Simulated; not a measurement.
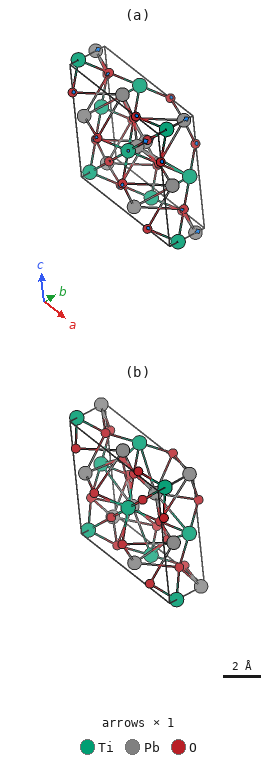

The structure of a defect cell of composition Ti$_{4}$Pb$_{5}$O$_{12}$ before (top) and after (bottom) a relaxation, at one scale. The blue arrows give the displacements, at their true length.

The picture is a ball-and-stick view of the cell of the calculation (origin shifted), seen slightly off an axis.

It is an interstitial Pb in Pm-3m TiPbO3. The run prepares the start of a later molecular dynamics calculation, from a guessed geometry.

These are results of an electronic-structure code, DFT PBEsol, scalar-relativistic, plane waves, PAW, not measurements. Settings: plane-wave cutoff 420 eV; k-point mesh 2 × 2 × 2; occupations fermi dirac; smearing width 0.02 eV; no spin polarisation; atoms relaxed in a fixed cell; force threshold 0.08 eV/Å; at most 25 steps.

Describe what moved and what it gained.

Answer. The energy falls by 43.359 eV per cell of the calculation in 19 accepted moves (20 points after the start). The largest force component goes from 43 to 0.045 eV/Å. The line search rejected the trial step at point 16 of the run, counted from 0. The largest moves, 1.23 Å, are those of Pb atoms. Largest moves by element: Pb 1.23 Å, O 0.42 Å, Ti 0.18 Å. The lattice vectors keep their values. Some distances before and after: Pb–Ti 4.322 → 3.005 Å, Pb–Pb 3.965 → 2.759 Å, Pb–Ti 1.691 → 2.824 Å, O–Pb 1.728 → 2.767 Å. New near contacts form: Pb–Pb (3.96 → 2.76 Å), Pb–Ti (4.32 → 3.01 Å). Bond angles that change, for instance: Ti–Pb–Pb 178.3° → 109.3°, Pb–Pb–Pb 100.3° → 164.5°, Ti–O–Pb 125.8° → 83.9°. The run took 7.2 min on 2 threads of AMD EPYC 7571, with other jobs on the host, peak memory 0.86 GiB.

Limits of the set-up: the k-point mesh may be coarse for a cell with partly filled bands; the program's low-accuracy preset was used; the periodic images lie only 6.9 Å apart, so the values are limited by the cell's size.
